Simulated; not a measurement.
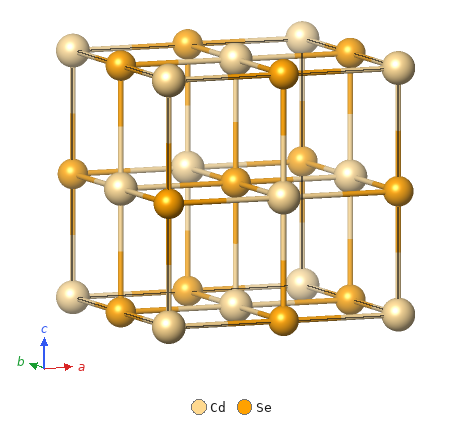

The crystal in a ball-and-stick representation, seen slightly off an axis. The parallelepiped is the conventional unit cell. Cell: a = 5.74 Å, b = 5.74 Å, c = 5.74 Å, α = 90.00°, β = 90.00°, γ = 90.00°.

The cell started as a structure listed in the Materials Project. Earlier steps of the study may have refined or changed the cell and positions. The program was used for an electronic-structure calculation on it.

Notes on the structure:

The structure is one of CdSe. Space group: Fm-3m (No. 225). Lattice: face-centred cubic. Type of structure: rock salt (NaCl type). Content of the cell: 4 Cd, 4 Se (Z = 4). Cd is surrounded by six Se in an octahedral arrangement at about 2.9 Å. Around each Se lie six Cd in an octahedral arrangement at about 2.9 Å. The bonds build a three-dimensional framework.

Computational set-up: unnamed code, DFT PBE, scalar-relativistic, plane waves, PAW, a basis cut at 420 eV, k-points about 0.16 Å⁻¹ apart, Gaussian smearing of 0.1 eV, no spin polarisation.

What is the band gap, if any?

No gap: in this calculation bands cross the Fermi level.

How charged are the atoms, by the Bader scheme?

Cd +0.79 e; Se -0.79 e.

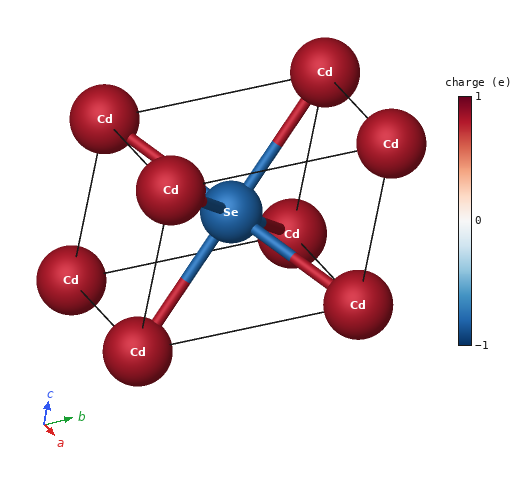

The atoms coloured by those charges. The run's cell of 2 atoms is drawn, so axes and origin can differ from the first picture.

Are forces and stress small enough to call this relaxed?

Yes. All forces vanish to within 0.01 eV/Å. The pressure is 0.0 GPa, close to zero.

Time and hardware: a run of the PBE single point behind this (2 atoms in its input) took 19 s (wall time) on one thread of Arm Neoverse V1. The command was `dft run input.yaml --threads 1 --pin off --max-ram 2560MiB --backend cpu --events-out ev --progress --plain --runs-dir out`. The host was shared, and the program was a development build.
